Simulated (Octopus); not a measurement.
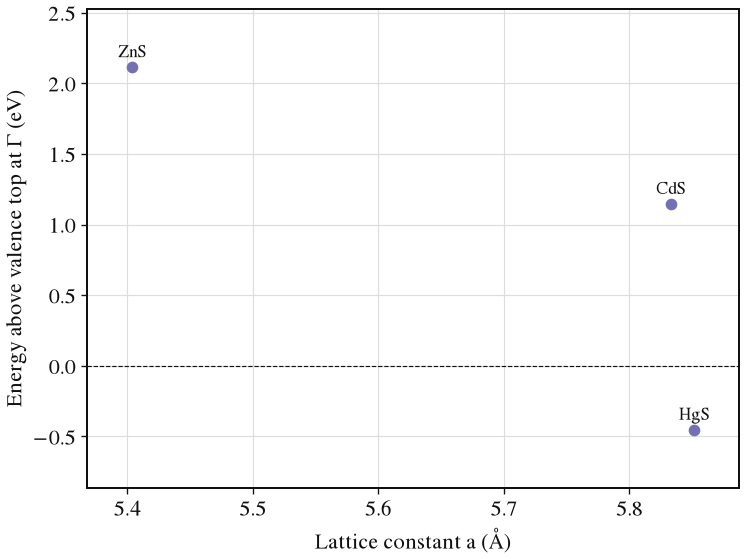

Lowest conduction level at Γ, counted from the valence-band top at Γ, for three zincblende crystals against the lattice constant, each in its database cell. A negative value at Γ means that the s-like level, then filled, lies under the p-like triplet: the bands are inverted and there is no gap. All by Octopus with PBE, without spin-orbit coupling, no moments; potentials: pseudodojo_pbe (PseudoDojo 0.5, PBE).

How does the value at Γ change from Zn to Hg?

Answer. ZnS 2.11, CdS 1.15 and HgS −0.45 eV: it falls at each step to the heavier element.

```csv
compound,a (Å),k mesh,Γ (eV)
ZnS,5.404,9×9×9,2.11
CdS,5.833,8×8×8,1.15
HgS,5.852,8×8×8,−0.45
```

LDA, GGA and most meta-GGA functionals understate gaps. The usual form of CdS is wurtzite, though both occur. HgS: spin-orbit coupling is left out, which matters for Hg. The usual form of HgS is cinnabar. Whether the bands of zincblende HgS are inverted is disputed; GW and measurements point to a positive gap. The cells aren't all at rest for this functional, so they lie at different pressures.

Timing: 3 timed runs behind this (PBE single point; inputs of 2 atoms) took 4.5 to 9 min of wall time each, on one thread of Arm Neoverse V1. Launch command: `OMP_NUM_THREADS=1 octopus > out.log`. The hosts were shared with other jobs, which can slow a run.
